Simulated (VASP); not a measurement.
System: TiNCl, space group Pmmn (No. 59), 6 atoms in the cell.

```cif
data_structure
_symmetry_space_group_name_H-M 'Pmmn:1'
_symmetry_Int_Tables_number 59
_cell_length_a 3.2580
_cell_length_b 3.9370
_cell_length_c 7.8030
_cell_angle_alpha 90.000
_cell_angle_beta 90.000
_cell_angle_gamma 90.000
_cell_volume 100.09
loop_
_atom_site_label
_atom_site_type_symbol
_atom_site_symmetry_multiplicity
_atom_site_Wyckoff_symbol
_atom_site_fract_x
_atom_site_fract_y
_atom_site_fract_z
_atom_site_occupancy
Ti1 Ti 2 b 0.50000 0.00000 0.90000 1
Cl1 Cl 2 a 0.00000 0.00000 0.67000 1
N1 N 2 a 0.00000 0.00000 0.05000 1
```

Method: r2SCAN, VASP PAW PBE potentials, release 64 (Ti_sv, Cl, N), no spin polarisation, no spin-orbit coupling, 8×7×4 k mesh, 520 eV cutoff (VASP 6.6.1).

What will the band structure look like? The path is Γ–X–S–Y–Γ–Z–U–R–T–Z|Y–T|U–X|S–R.

A semiconductor. The gap along this path is 0.92 eV and direct: both edges lie at Γ. The top valence level at Γ is a single band, not degenerate (spin aside). The top valence band spans 2.4 eV and the lowest conduction band 1.4 eV. The direct gaps are 3.32 eV at T, 4.65 eV at S and 0.92 eV at Γ.

The PAW data sets were made with another functional. LDA, GGA and most meta-GGA functionals understate gaps. In reduced coordinates of the cell that was run, X is (0.5, 0, 0), S is (0.5, 0.5, 0), Y is (0, 0.5, 0), Z is (0, 0, 0.5), U is (0.5, 0, 0.5), R is (0.5, 0.5, 0.5) and T is (0, 0.5, 0.5).

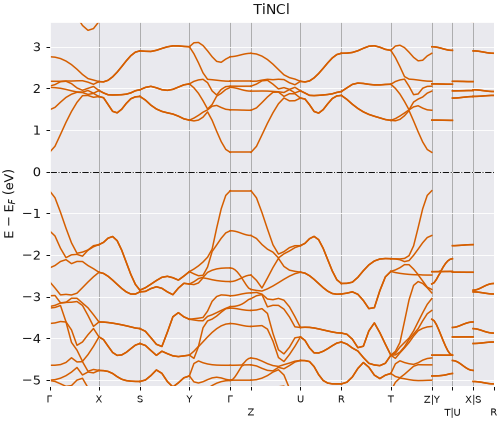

Band structure. Energies are counted from the Fermi level.

Run time: the r2SCAN band structure behind this (6 atoms in its input) needed 12 min (wall time) on one MPI rank of Intel Xeon 6975P-C (Granite Rapids). Command: `mpirun -np 1 vasp_std > vasp.out`. The host was shared with other jobs, which can slow a run.
